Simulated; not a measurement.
Ta$_{4}$N$_{5}$

Input

```
crystal:
  lattice:
    - [-3.3012627997, 3.3012627997, 2.0684622074]
    - [3.3012627997, -3.3012627997, 2.0684622074]
    - [3.3012627997, 3.3012627997, -2.0684622074]
  atoms:
    - { symbol: Ta, position: [0.78607807, 0.604322059, 0.390400129] }
    - { symbol: Ta, position: [0.395677941, 0.78607807, 0.181756011] }
    - { symbol: Ta, position: [0.604322059, 0.21392193, 0.818243989] }
    - { symbol: Ta, position: [0.21392193, 0.395677941, 0.609599871] }
    - { symbol: "N", position: [0.5, 0.5, 0.0] }
    - { symbol: "N", position: [0.9092105834, 0.3006686184, 0.2098792018] }
    - { symbol: "N", position: [0.6993313816, 0.9092105834, 0.608541965] }
    - { symbol: "N", position: [0.3006686184, 0.0907894166, 0.391458035] }
    - { symbol: "N", position: [0.0907894166, 0.6993313816, 0.7901207982] }
basis:
  ecutwfc: 420
kpoints:
  mp_grid: { grid: [10, 10, 10] }
hamiltonian:
  xc: pbesol
scf:
  occupations: { method: gaussian, width: 0.1 }
output:
  forces: true
  stress: true
  eigenvalues: true
  write_density: true
  write_potential: true
  elf: true
  volumetric_format: npy
relax:
  adjacent_minimum: "off"
  f_tol: 0.01
  max_steps: 30
  cell: { stress_tol: 0.1, fix: [volume] }
```

Command:

```sh
dft run input.yaml --threads 2 --pin off --max-ram 5120MiB --backend cpu --events-out ev --progress --plain --runs-dir out
```

Below, planes, directions and counts refer to the conventional cell (a = 6.60 Å, b = 6.60 Å, c = 4.14 Å, α = 90.00°, β = 90.00°, γ = 90.00°).

The fields are those of the run's last geometry, not of the input's.

Space group I4/m; a structure from a database of computed crystals, not necessarily the ambient phase; changed on purpose from its base cell (volume × 0.91, shape and atoms relaxed); computed pressure about 36 GPa in this cell; computed without spin polarisation.

All numbers below come from an electronic-structure code, DFT PBEsol, scalar-relativistic, plane waves, PAW.

Core electrons are frozen (PAW), and the valence fields are smoothed inside the atomic spheres.

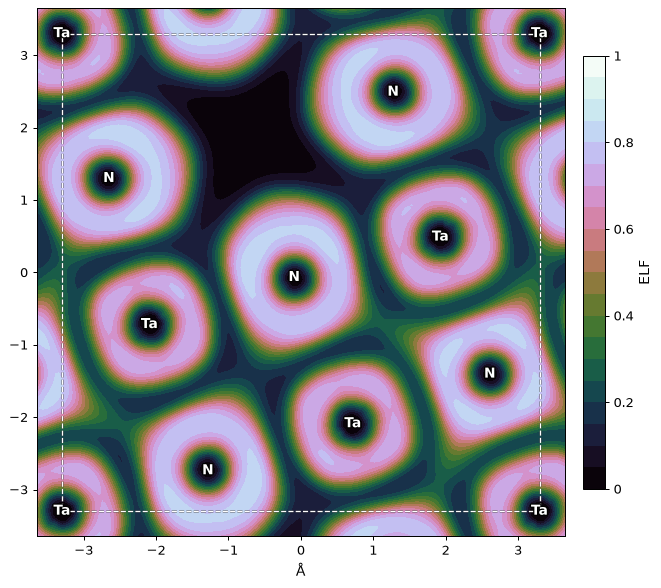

Figure 1. Electron localisation function on the (001) plane of the conventional cell.

Question: What does the map show?

Answer: The section cuts through Ta and N sites.
Ta–N (2.01 Å): the ELF peaks at about 0.80 in the valence shell of N, 0.6 Å from its nucleus, and drops to about 0.20 between the two atoms (no localised pair shows between them).
Ta–Ta (2.85 Å): the ELF is about 0.30 at the midpoint.
Ta–N (2.09 Å): the ELF peaks at about 0.80 in the valence shell of N, 0.6 Å from its nucleus, and drops to about 0.20 between the two atoms; no shared electron pair shows on this line.
Ta–N (2.18 Å): the ELF peaks at about 0.80 in the valence shell of N, 0.7 Å from its nucleus, and is about 0.20 at the midpoint; no localised pair shows between them.
Ta–Ta (3.13 Å): the ELF is about 0.20 at the midpoint: no shared electron pair shows on this line.
The features right at Ta lie inside the PAW spheres, where the map follows smoothed inner orbitals and isn't to be read closely.

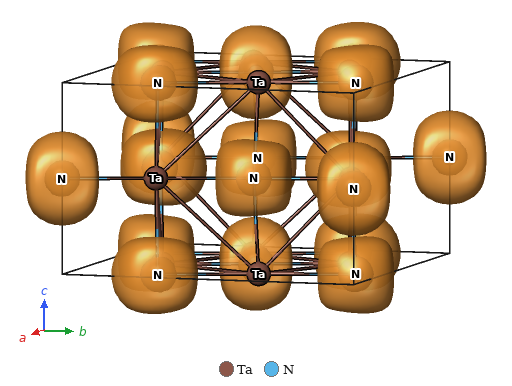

Figure 2. Isosurface of the ELF at 0.6 (orange), seen slightly off an axis. Core shells and regions of very low density are left out. Sticks mark near contacts.

Question: What do the ELF domains correspond to?

Answer: At this value the surface marks out ten regions wrapped around N (the valence shell of each), counted in one cell of 18 atoms. Any copies at cell faces, edges or corners count once.

Question: Does the calculation make it a metal, or give it a gap?

Answer: It has no gap at the Fermi level in this calculation; for some compounds with open d or f shells that is a failure of the functional, or of the magnetic order tried, and not a property.

The PBEsol fixed-volume relaxation behind this (9 atoms in its input) took 97 s on 2 threads of Arm Neoverse V2, with a peak memory of 0.71 GiB. The host was shared, so the time is rough. The program was a development build.
